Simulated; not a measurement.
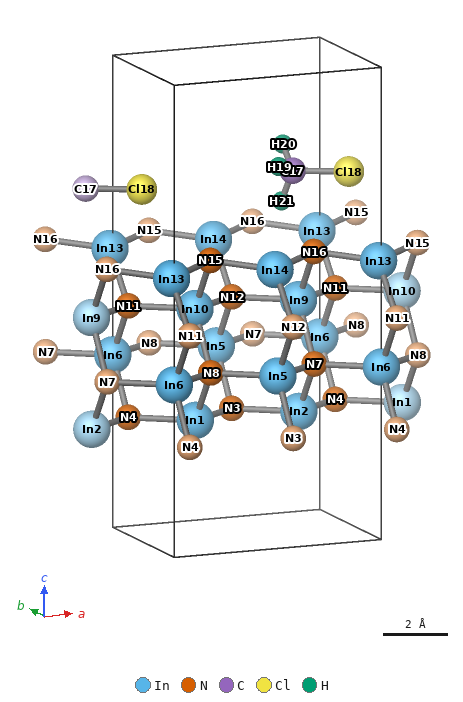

Figure 1. The structure as given in the input (ball-and-stick view of the cell of the calculation, with the vacuum cut short, seen slightly off an axis; neighbours outside the cell are drawn fainter; atoms are numbered from 1 in the order of the input). An atom can appear more than once, as a periodic image.

Geometry relaxation, with input and output: In8H3CN8Cl (part 1 of 3)

System: In8H3CN8Cl (slab, 21 atoms in the cell).
Method: DFT PBE+D3(BJ), scalar-relativistic, plane waves, PAW, no spin polarisation.

The structure derives from a Materials Project entry. The input holds or restrains some coordinates. Forces given for the steps count only the free coordinates. It belongs to a series of runs on one base structure; here: 1 CH3Cl a cell, flat, over a hollow In-In-N site. Figures and captions count atoms from 1; the log counts them from 0 in places.

### The program's output
```
Engine: dft, x86_64-unknown-linux-gnu
Pseudopotentials: kind: paw
Pseudopotential: In, paw, valence charge 13, recommended cutoff 420 eV (normal), In.paw
Pseudopotential: N, paw, valence charge 5, recommended cutoff 420 eV (normal), N.paw
Pseudopotential: C, paw, valence charge 4, recommended cutoff 420 eV (normal), C.paw
Pseudopotential: Cl, paw, valence charge 7, recommended cutoff 420 eV (normal), Cl.paw
Pseudopotential: H, paw, valence charge 1, recommended cutoff 420 eV (normal), H.paw
Functional definition: PBE
  parameter kappa = 0.804
  parameter beta = 0.06672455060314922
  exchange = pbe_x(kappa = kappa, mu = beta*pi^2/3)
  correlation = pbe_c(beta = beta)
Crystal: 21 atoms, lattice volume = 889.893 Å³
Basis set: ecut = 420 eV, 17457 PW (Γ), exchange–correlation on 96×72×360 points (8 copies of the dense FFT grid, shifted against one another)
Bands: 100, of which v1, the nominal top of the filled ones, is band 79 counted from 1 (78 counted from 0)
Symmetry: 1 space group operations
Space group: P1 (ITA 1), of the structure as read, at distance tolerance 9.6e-5 Å
k-points: 7 of 12 (time reversal used)
Non-local potential: In, projectors of the file, l = 0: 2, l = 1: 2, l = 2: 2, l = 3: 2
Non-local potential: N, projectors of the file, l = 0: 2, l = 1: 2, l = 2: 1
Non-local potential: C, projectors of the file, l = 0: 2, l = 1: 2, l = 2: 1
Non-local potential: Cl, projectors of the file, l = 0: 2, l = 1: 2, l = 2: 2
Non-local potential: H, projectors of the file, l = 0: 2, l = 1: 1
PAW form: soft (Blöchl's): semilocal exchange-correlation on the pseudo side does not see the compensation charge
PAW one-centre angular grid: In, 590 points (default); XC on 64 Gauss nodes
PAW one-centre angular grid: N, 110 points (default); XC on 64 Gauss nodes
PAW one-centre angular grid: C, 110 points (default); XC on 64 Gauss nodes
PAW one-centre angular grid: Cl, 110 points (default); XC on 64 Gauss nodes
PAW one-centre angular grid: H, 110 points (default); XC on 64 Gauss nodes
Initial density: superposition of atomic densities (neutral atoms: chi_scale 0, normalization atom), corrected by the library's trained network
Initial wavefunctions: pseudopotential atomic-orbital guess
Functional: x = pbe(κ = 0.804, μ = 0.2195149727645171), c = pbe(β = 0.06672455060314922)
SCF iter   1: F=—  HF=-49228.814203 eV  |F-HF|=—  |Δ(HF+E_count)|=         —  Δρ=2.35e-3  dr2=5.73e-2  ethr=1.77e-3  p=0.001 e·Å  D=2.07e-4 V/Å  ΔV_dip=-0.01 eV  dr2_dipole=2.77e-3  V_vac-E_F(+/−)=4.70/4.71 eV  ⟨swp⟩=6.1  Hψ=3029  notcnv=0  defer=35
efield: sawtooth ramp at fractional position 0.9639 (placed from the atoms, in the widest stretch of the axis that holds none; the zero of the levels goes with the place), width 0.0400; the density the first Hamiltonian is built on has a dipole p = 0.001 e·Å; the dipole correction subtracts the counter field D = 2.07e-4 V/Å, which shifts the + side's vacuum level by -0.01 eV against the − side's; the planar-averaged density in the ramp window peaks in size at 2.9e-6 e/Å³
preconditioner: auto → Resta (q_TF=auto, 2.045 Å⁻¹)  ε∞=2.3  [insulator: Δε(μ)=0.510 eV  Ē_g=13.871 eV  σ=0.100 eV  W_gap=1.00  n_scr=134 (ndim 8)  ℏωp=15.6 eV  f_vac=0.608  D(μ)=0.00/eV (n_scr^D=0)  ε∞_Penn≈2.3  vacuum switching on, ρ_ref=1.4e-2 e/Å³]
SCF iter   2: F=—  HF=-49228.818065 eV  |F-HF|=—  |Δ(HF+E_count)|=   3.86e-3  Δρ=1.75e-3  dr2=4.99e-2  ethr=3.63e-5  p=0.038 e·Å  D=7.66e-3 V/Å  ΔV_dip=-0.19 eV  dr2_dipole=7.04e-3  V_vac-E_F(+/−)=4.52/4.71 eV  ⟨swp⟩=2.0  Hψ=1017  notcnv=0  defer=70
SCF iter   3: F=—  HF=-49228.817603 eV  |F-HF|=—  |Δ(HF+E_count)|=   4.62e-4  Δρ=1.10e-3  dr2=3.31e-2  ethr=3.16e-5  p=-0.000 e·Å  D=-8.28e-5 V/Å  ΔV_dip=0.00 eV  dr2_dipole=8.54e-3  V_vac-E_F(+/−)=4.60/4.60 eV  ⟨swp⟩=2.0  Hψ=763  notcnv=0  defer=70
SCF iter   4: F=—  HF=-49228.815390 eV  |F-HF|=—  |Δ(HF+E_count)|=   2.21e-3  Δρ=4.74e-4  dr2=2.90e-3  ethr=2.10e-5  p=0.022 e·Å  D=4.47e-3 V/Å  ΔV_dip=-0.11 eV  dr2_dipole=3.40e-4  V_vac-E_F(+/−)=4.51/4.62 eV  ⟨swp⟩=1.0  Hψ=745  notcnv=0  defer=84
SCF iter   5: F=—  HF=-49228.815784 eV  |F-HF|=—  |Δ(HF+E_count)|=   3.95e-4  Δρ=1.85e-4  dr2=4.33e-4  ethr=1.84e-6  p=0.028 e·Å  D=5.63e-3 V/Å  ΔV_dip=-0.14 eV  dr2_dipole=2.16e-5  V_vac-E_F(+/−)=4.47/4.61 eV  ⟨swp⟩=2.0  Hψ=845  notcnv=0  defer=86
SCF iter   6: F=—  HF=-49228.815884 eV  |F-HF|=—  |Δ(HF+E_count)|=   9.97e-5  Δρ=8.51e-5  dr2=7.24e-5  ethr=2.74e-7  p=0.030 e·Å  D=6.11e-3 V/Å  ΔV_dip=-0.15 eV  dr2_dipole=2.31e-7  V_vac-E_F(+/−)=4.46/4.61 eV  ⟨swp⟩=2.0  Hψ=795  notcnv=0  defer=86
SCF iter   7: F=-49228.815907 eV  HF=-49228.815904 eV  |F-HF|=3.38e-6  |Δ(HF+E_count)|=   1.95e-5  Δρ=3.90e-5  dr2=1.28e-5  ethr=2.53e-8  p=0.030 e·Å  D=6.18e-3 V/Å  ΔV_dip=-0.15 eV  dr2_dipole=1.84e-7  V_vac-E_F(+/−)=4.46/4.61 eV  ⟨swp⟩=23.9  Hψ=8157  notcnv=0
SCF 1 converged in 7 iterations: F = -49228.815907 eV  dr2 = 1.28e-5
  greatest PAW one-centre occupation: 0.984 electrons in one spin orbital (limit 2), on the In atom at site 5 (counted from 0), in its partial waves of l = 2
relax step   1: F+E_penalty+E_count = -49228.81590699 eV  Δ(F+E_penalty+E_count) = +0.000e0 eV  max|allowed force component| = 7.387e-1 eV/Å  Δτ_max = 0.0000 Å  (7 SCF iters, dr2 threshold 4.00e-5 eV, accepted)
Initial density: handed on by an earlier stage of this run
Initial wavefunctions: those handed on with the density
iter 1 solved again at ethr=1.64e-4 eV; its pass at ethr=3.10e-3 eV (dr2=2.60e-1 eV) is discarded
SCF iter   1: F=—  HF=-49228.997736 eV  |F-HF|=—  |Δ(HF+E_count)|=         —  Δρ=7.99e-3  dr2=2.59e-1  ethr=1.64e-4  p=0.030 e·Å  D=6.18e-3 V/Å  ΔV_dip=-0.15 eV  dr2_dipole=5.56e-5  V_vac-E_F(+/−)=4.47/4.63 eV  ⟨swp⟩=1.0  Hψ=2793  notcnv=0  defer=102
efield: sawtooth ramp at fractional position 0.9639 (handed on by an earlier solve), width 0.0400; the density the first Hamiltonian is built on has a dipole p = 0.030 e·Å; the dipole correction subtracts the counter field D = 6.18e-3 V/Å, which shifts the + side's vacuum level by -0.15 eV against the − side's; the planar-averaged density in the ramp window peaks in size at 6.3e-7 e/Å³
preconditioner: auto → Resta (q_TF=auto, 2.045 Å⁻¹)  ε∞=2.3  [insulator: Δε(μ)=0.467 eV  Ē_g=13.871 eV  σ=0.100 eV  W_gap=1.00  n_scr=134 (ndim 8)  ℏωp=15.6 eV  f_vac=0.607  D(μ)=0.01/eV (n_scr^D=0)  ε∞_Penn≈2.3  vacuum switching on, ρ_ref=1.4e-2 e/Å³]
SCF iter   2: F=—  HF=-49228.956757 eV  |F-HF|=—  |Δ(HF+E_count)|=   4.10e-2  Δρ=3.96e-3  dr2=6.68e-2  ethr=1.64e-4  p=0.024 e·Å  D=4.82e-3 V/Å  ΔV_dip=-0.12 eV  dr2_dipole=1.00e-3  V_vac-E_F(+/−)=4.48/4.60 eV  ⟨swp⟩=2.0  Hψ=782  notcnv=0  defer=102
SCF iter   3: F=—  HF=-49228.977686 eV  |F-HF|=—  |Δ(HF+E_count)|=   2.09e-2  Δρ=3.37e-3  dr2=2.36e-1  ethr=4.23e-5  p=0.071 e·Å  D=1.45e-2 V/Å  ΔV_dip=-0.36 eV  dr2_dipole=3.43e-2  V_vac-E_F(+/−)=4.34/4.70 eV  ⟨swp⟩=2.0  Hψ=1173  notcnv=0  defer=102  recentre
SCF iter   4: F=—  HF=-49228.950216 eV  |F-HF|=—  |Δ(HF+E_count)|=   2.75e-2  Δρ=6.75e-4  dr2=1.01e-2  ethr=4.23e-5  p=0.018 e·Å  D=3.70e-3 V/Å  ΔV_dip=-0.09 eV  dr2_dipole=2.79e-3  V_vac-E_F(+/−)=4.51/4.60 eV  ⟨swp⟩=2.0  Hψ=1323  notcnv=0  defer=104
SCF iter   5: F=—  HF=-49228.949348 eV  |F-HF|=—  |Δ(HF+E_count)|=   8.68e-4  Δρ=3.22e-4  dr2=1.25e-3  ethr=6.40e-6  p=0.035 e·Å  D=7.20e-3 V/Å  ΔV_dip=-0.18 eV  dr2_dipole=3.27e-5  V_vac-E_F(+/−)=4.44/4.62 eV  ⟨swp⟩=2.0  Hψ=700  notcnv=0  defer=104
SCF iter   6: F=—  HF=-49228.949261 eV  |F-HF|=—  |Δ(HF+E_count)|=   8.76e-5  Δρ=1.32e-4  dr2=1.57e-4  ethr=7.90e-7  p=0.036 e·Å  D=7.36e-3 V/Å  ΔV_dip=-0.18 eV  dr2_dipole=3.99e-6  V_vac-E_F(+/−)=4.43/4.62 eV  ⟨swp⟩=2.0  Hψ=810  notcnv=0  defer=104
SCF iter   7: F=-49228.949265 eV  HF=-49228.949267 eV  |F-HF|=1.06e-6  |Δ(HF+E_count)|=   5.73e-6  Δρ=4.72e-5  dr2=1.82e-5  ethr=2.16e-8  p=0.038 e·Å  D=7.74e-3 V/Å  ΔV_dip=-0.19 eV  dr2_dipole=8.03e-9  V_vac-E_F(+/−)=4.43/4.62 eV  ⟨swp⟩=22.4  Hψ=8013  notcnv=0
SCF 2 converged in 7 iterations: F = -49228.949265 eV  dr2 = 1.82e-5
relax step   2: F+E_penalty+E_count = -49228.94926549 eV  Δ(F+E_penalty+E_count) = -1.334e-1 eV  max|allowed force component| = 3.398e-1 eV/Å  Δτ_max = 0.1993 Å  (7 SCF iters, dr2 threshold 3.41e-5 eV, accepted)
[... from here on the SCF iterations and repeated set-up lines of each step are left out, up to the last step ...]
SCF 3 converged in 8 iterations: F = -49229.024300 eV  dr2 = 2.57e-6
relax step   3: F+E_penalty+E_count = -49229.02429952 eV  Δ(F+E_penalty+E_count) = -7.503e-2 eV  max|allowed force component| = 4.727e-1 eV/Å  Δτ_max = 0.1946 Å  (8 SCF iters, dr2 threshold 7.21e-6 eV, accepted)
SCF 4 converged in 7 iterations: F = -49229.091532 eV  dr2 = 2.09e-5
relax step   4: F+E_penalty+E_count = -49229.09153201 eV  Δ(F+E_penalty+E_count) = -6.723e-2 eV  max|allowed force component| = 5.787e-1 eV/Å  Δτ_max = 0.1933 Å  (7 SCF iters, dr2 threshold 4.73e-5 eV, accepted)
SCF 5 converged in 7 iterations: F = -49229.143776 eV  dr2 = 1.38e-5
relax step   5: F+E_penalty+E_count = -49229.14377640 eV  Δ(F+E_penalty+E_count) = -5.224e-2 eV  max|allowed force component| = 1.337e-1 eV/Å  Δτ_max = 0.2000 Å  (7 SCF iters, dr2 threshold 1.00e-4 eV, accepted)
SCF 6 converged in 11 iterations: F = -49229.167270 eV  dr2 = 1.61e-8
relax step   6: F+E_penalty+E_count = -49229.16727024 eV  Δ(F+E_penalty+E_count) = -2.349e-2 eV  max|allowed force component| = 1.656e-1 eV/Å  Δτ_max = 0.2000 Å  (11 SCF iters, accepted)
SCF 7 converged in 8 iterations: F = -49229.185761 eV  dr2 = 1.22e-6
relax step   7: F+E_penalty+E_count = -49229.18576132 eV  Δ(F+E_penalty+E_count) = -1.849e-2 eV  max|allowed force component| = 4.010e-1 eV/Å  Δτ_max = 0.1951 Å  (8 SCF iters, dr2 threshold 1.71e-6 eV, accepted)
SCF 8 converged in 6 iterations: F = -49229.211367 eV  dr2 = 1.15e-5
relax step   8: F+E_penalty+E_count = -49229.21136671 eV  Δ(F+E_penalty+E_count) = -2.561e-2 eV  max|allowed force component| = 3.798e-1 eV/Å  Δτ_max = 0.1935 Å  (6 SCF iters, dr2 threshold 1.00e-4 eV, accepted)
SCF 9 converged in 6 iterations: F = -49229.244937 eV  dr2 = 1.91e-5
relax step   9: F+E_penalty+E_count = -49229.24493653 eV  Δ(F+E_penalty+E_count) = -3.357e-2 eV  max|allowed force component| = 9.835e-2 eV/Å  Δτ_max = 0.2000 Å  (6 SCF iters, dr2 threshold 1.00e-4 eV, accepted)
SCF 10 converged in 10 iterations: F = -49229.267222 eV  dr2 = 4.97e-8
relax step  10: F+E_penalty+E_count = -49229.26722203 eV  Δ(F+E_penalty+E_count) = -2.229e-2 eV  max|allowed force component| = 7.637e-2 eV/Å  Δτ_max = 0.2000 Å  (10 SCF iters, accepted)
SCF 11 converged in 10 iterations: F = -49229.273923 eV  dr2 = 8.51e-8
relax step  11: F+E_penalty+E_count = -49229.27392337 eV  Δ(F+E_penalty+E_count) = -6.701e-3 eV  max|allowed force component| = 3.598e-1 eV/Å  Δτ_max = 0.1950 Å  (10 SCF iters, accepted)
SCF 12 converged in 6 iterations: F = -49229.282554 eV  dr2 = 9.96e-6
relax step  12: F+E_penalty+E_count = -49229.28255373 eV  Δ(F+E_penalty+E_count) = -8.630e-3 eV  max|allowed force component| = 7.073e-2 eV/Å  Δτ_max = 0.0862 Å  (6 SCF iters, dr2 threshold 7.80e-5 eV, accepted)
SCF 13 converged in 9 iterations: F = -49229.284494 eV  dr2 = 2.08e-8
relax step  13: F+E_penalty+E_count = -49229.28449425 eV  Δ(F+E_penalty+E_count) = -1.941e-3 eV  max|allowed force component| = 2.217e-2 eV/Å  Δτ_max = 0.0599 Å  (9 SCF iters, accepted)
SCF 14 converged in 9 iterations: F = -49229.285863 eV  dr2 = 7.66e-8
relax step  14: F+E_penalty+E_count = -49229.28586300 eV  Δ(F+E_penalty+E_count) = -1.369e-3 eV  max|allowed force component| = 7.247e-2 eV/Å  Δτ_max = 0.0715 Å  (9 SCF iters, accepted)
SCF 15 converged in 8 iterations: F = -49229.286415 eV  dr2 = 7.93e-8
relax step  15: F+E_penalty+E_count = -49229.28641492 eV  Δ(F+E_penalty+E_count) = -5.519e-4 eV  max|allowed force component| = 5.592e-2 eV/Å  Δτ_max = 0.0528 Å  (8 SCF iters, accepted)
SCF 16 converged in 8 iterations: F = -49229.286949 eV  dr2 = 2.92e-7
relax step  16: F+E_penalty+E_count = -49229.28694912 eV  Δ(F+E_penalty+E_count) = -5.342e-4 eV  max|allowed force component| = 4.434e-2 eV/Å  Δτ_max = 0.0857 Å  (8 SCF iters, dr2 threshold 1.86e-6 eV, accepted)
SCF 17 converged in 10 iterations: F = -49229.287168 eV  dr2 = 4.72e-9
relax step  17: F+E_penalty+E_count = -49229.28716770 eV  Δ(F+E_penalty+E_count) = -2.186e-4 eV  max|allowed force component| = 3.234e-2 eV/Å  Δτ_max = 0.0532 Å  (10 SCF iters, accepted)
SCF iter   1: F=—  HF=-49229.291142 eV  |F-HF|=—  |Δ(HF+E_count)|=         —  Δρ=2.16e-3  dr2=1.90e-2  ethr=1.06e-4  p=0.131 e·Å  D=2.66e-2 V/Å  ΔV_dip=-0.67 eV  dr2_dipole=5.27e-6  V_vac-E_F(+/−)=3.97/4.64 eV  ⟨swp⟩=3.0  Hψ=1540  notcnv=0  defer=102
efield: sawtooth ramp at fractional position 0.9639 (handed on by an earlier solve), width 0.0400; the density the first Hamiltonian is built on has a dipole p = 0.131 e·Å; the dipole correction subtracts the counter field D = 2.66e-2 V/Å, which shifts the + side's vacuum level by -0.67 eV against the − side's; the planar-averaged density in the ramp window peaks in size at 1.6e-6 e/Å³
preconditioner: auto → Resta (q_TF=auto, 2.045 Å⁻¹)  ε∞=2.3  [insulator: Δε(μ)=0.422 eV  Ē_g=13.805 eV  σ=0.100 eV  W_gap=1.00  n_scr=134 (ndim 8)  ℏωp=15.6 eV  f_vac=0.603  D(μ)=0.03/eV (n_scr^D=0)  ε∞_Penn≈2.3  vacuum switching on, ρ_ref=1.4e-2 e/Å³]
SCF iter   2: F=—  HF=-49229.287588 eV  |F-HF|=—  |Δ(HF+E_count)|=   3.55e-3  Δρ=1.01e-3  dr2=3.54e-3  ethr=1.20e-5  p=0.129 e·Å  D=2.61e-2 V/Å  ΔV_dip=-0.65 eV  dr2_dipole=5.30e-6  V_vac-E_F(+/−)=3.98/4.64 eV  ⟨swp⟩=2.0  Hψ=939  notcnv=0  defer=102
SCF iter   3: F=—  HF=-49229.287367 eV  |F-HF|=—  |Δ(HF+E_count)|=   2.22e-4  Δρ=2.25e-4  dr2=7.70e-4  ethr=2.24e-6  p=0.133 e·Å  D=2.71e-2 V/Å  ΔV_dip=-0.68 eV  dr2_dipole=1.01e-4  V_vac-E_F(+/−)=3.96/4.64 eV  ⟨swp⟩=3.0  Hψ=1145  notcnv=0  defer=102
SCF iter   4: F=—  HF=-49229.287365 eV  |F-HF|=—  |Δ(HF+E_count)|=   1.81e-6  Δρ=1.88e-4  dr2=8.11e-4  ethr=4.87e-7  p=0.128 e·Å  D=2.60e-2 V/Å  ΔV_dip=-0.65 eV  dr2_dipole=1.54e-4  V_vac-E_F(+/−)=3.98/4.63 eV  ⟨swp⟩=2.0  Hψ=1066  notcnv=0  defer=102
SCF iter   5: F=—  HF=-49229.287288 eV  |F-HF|=—  |Δ(HF+E_count)|=   7.67e-5  Δρ=8.86e-5  dr2=1.10e-4  ethr=4.87e-7  p=0.130 e·Å  D=2.65e-2 V/Å  ΔV_dip=-0.66 eV  dr2_dipole=6.43e-6  V_vac-E_F(+/−)=3.97/4.64 eV  ⟨swp⟩=2.0  Hψ=652  notcnv=0  defer=102
SCF iter   6: F=—  HF=-49229.287280 eV  |F-HF|=—  |Δ(HF+E_count)|=   8.06e-6  Δρ=2.61e-5  dr2=1.32e-5  ethr=6.94e-8  p=0.130 e·Å  D=2.65e-2 V/Å  ΔV_dip=-0.66 eV  dr2_dipole=2.79e-6  V_vac-E_F(+/−)=3.97/4.64 eV  ⟨swp⟩=2.0  Hψ=735  notcnv=0  defer=102
SCF iter   7: F=—  HF=-49229.287282 eV  |F-HF|=—  |Δ(HF+E_count)|=   1.70e-6  Δρ=6.67e-6  dr2=5.28e-7  ethr=8.36e-9  p=0.131 e·Å  D=2.66e-2 V/Å  ΔV_dip=-0.67 eV  dr2_dipole=5.13e-8  V_vac-E_F(+/−)=3.97/4.64 eV  ⟨swp⟩=2.0  Hψ=798  notcnv=0  defer=102
SCF iter   8: F=—  HF=-49229.287282 eV  |F-HF|=—  |Δ(HF+E_count)|=   1.33e-7  Δρ=4.24e-6  dr2=2.23e-7  ethr=6.33e-11  p=0.131 e·Å  D=2.66e-2 V/Å  ΔV_dip=-0.67 eV  dr2_dipole=3.37e-10  V_vac-E_F(+/−)=3.97/4.64 eV  ⟨swp⟩=18.7  Hψ=5909  notcnv=0
SCF iter   9: F=-49229.287282 eV  HF=-49229.287282 eV  |F-HF|=9.29e-9  |Δ(HF+E_count)|=   7.55e-9  Δρ=1.59e-6  dr2=2.75e-8  ethr=6.33e-11  p=0.131 e·Å  D=2.66e-2 V/Å  ΔV_dip=-0.67 eV  dr2_dipole=5.85e-11  V_vac-E_F(+/−)=3.97/4.64 eV  ⟨swp⟩=10.1  Hψ=4891  notcnv=0
SCF 18 converged in 9 iterations: F = -49229.287282 eV  dr2 = 2.75e-8
relax step  18: F+E_penalty+E_count = -49229.28728183 eV  Δ(F+E_penalty+E_count) = -1.141e-4 eV  max|allowed force component| = 1.456e-2 eV/Å  Δτ_max = 0.0486 Å  (9 SCF iters, accepted)
```

Cost: the PBE+D3(BJ) relaxation behind this (21 atoms in its input) took 17 min of wall time on 4 threads of Intel Xeon at 2.5 GHz (Skylake/Cascade Lake), with a peak memory of 2.2 GiB. Launch command: `dft run input.yaml --threads 4 --pin off --max-ram 10240MiB --backend cpu --events-out ev --progress --plain --runs-dir out`. The host was shared, so the time is rough. The program was a development build.
